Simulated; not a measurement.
The coordinates of a crystal:

```cif
data_structure
_symmetry_space_group_name_H-M 'P 4/n m m :1'
_symmetry_Int_Tables_number 129
_cell_length_a 3.5500
_cell_length_b 3.5500
_cell_length_c 6.3100
_cell_angle_alpha 90.000
_cell_angle_beta 90.000
_cell_angle_gamma 90.000
_cell_volume 79.52
loop_
_atom_site_label
_atom_site_type_symbol
_atom_site_symmetry_multiplicity
_atom_site_Wyckoff_symbol
_atom_site_fract_x
_atom_site_fract_y
_atom_site_fract_z
_atom_site_occupancy
Zr1 Zr 2 c 0.00000 0.50000 0.19000 1
S1 S 2 c 0.00000 0.50000 0.69000 1
```

Describe what this structure looks like.

Answer. This is ZrS. Symmetry: P4/nmm (No. 129), primitive tetragonal lattice. Atoms per cell: 4 (2 Zr, 2 S). Every Zr atom has six S at 2.62 to 3.16 Å as neighbours. S is coordinated by six Zr at 2.62 to 3.16 Å. Not all metal-metal contacts are counted. The bonds build a three-dimensional framework.

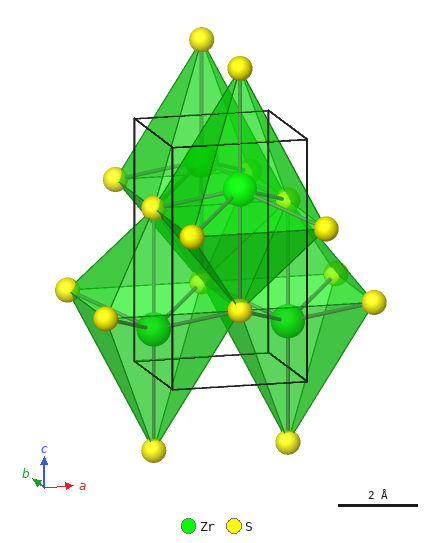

A polyhedral rendering, viewed slightly off an axis. One conventional unit cell is framed, with atoms on its boundary repeated. Some neighbours outside the box are added.

The structure was taken from a structure as deposited in the Crystallography Open Database. Earlier steps of the study may have refined or changed the cell and positions. It went into a calculation with the program.

At this level of theory the cell isn't at rest (stretched, at -6 GPa), so its distances can differ from those at equilibrium, the more so the softer the solid.

Run time: the run behind this (4 atoms in its input) took 61 s of wall time on one thread (processor not recorded). The program was a development build.
